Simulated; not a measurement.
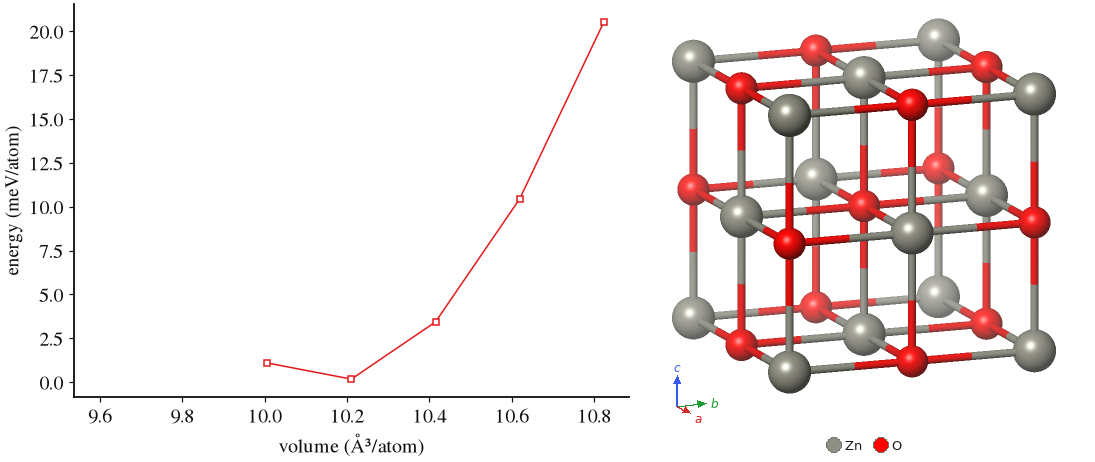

Plotted: energy against volume for ZnO, space group Fm-3m (No. 225). The conventional cell is drawn beside the plot.

Cell as given: a = 3.068 Å, b = 3.068 Å, c = 3.068 Å, α = 60.00°, β = 60.00°, γ = 60.00°; 2 atoms.

How it was computed, with an electronic-structure code: plane-wave DFT, no spin polarisation; energies at scaled volumes of the given cell, shape and fractions fixed, counted from the fit's minimum, third-order Birch-Murnaghan fit. Level: PBE.

- k mesh: 11×11×11
- occupations: Fermi–Dirac
- smearing width: 0.05 eV
- potentials: built-in PAW
- wave cutoff: 420 eV
- density cutoff: 1680 eV

The points at volume 9.60 Å³/atom and 9.80 Å³/atom are left out of the plot. What values does the calculation give there?

```csv
volume (Å³/atom),energy (meV/atom)
9.60,17.10
9.80,6.46
```

The PBE equation of state behind this (2 atoms in its input) needed 8.6 s on one thread of Intel Xeon Platinum 8259CL (Skylake/Cascade Lake). The host was shared, and the program was a development build.
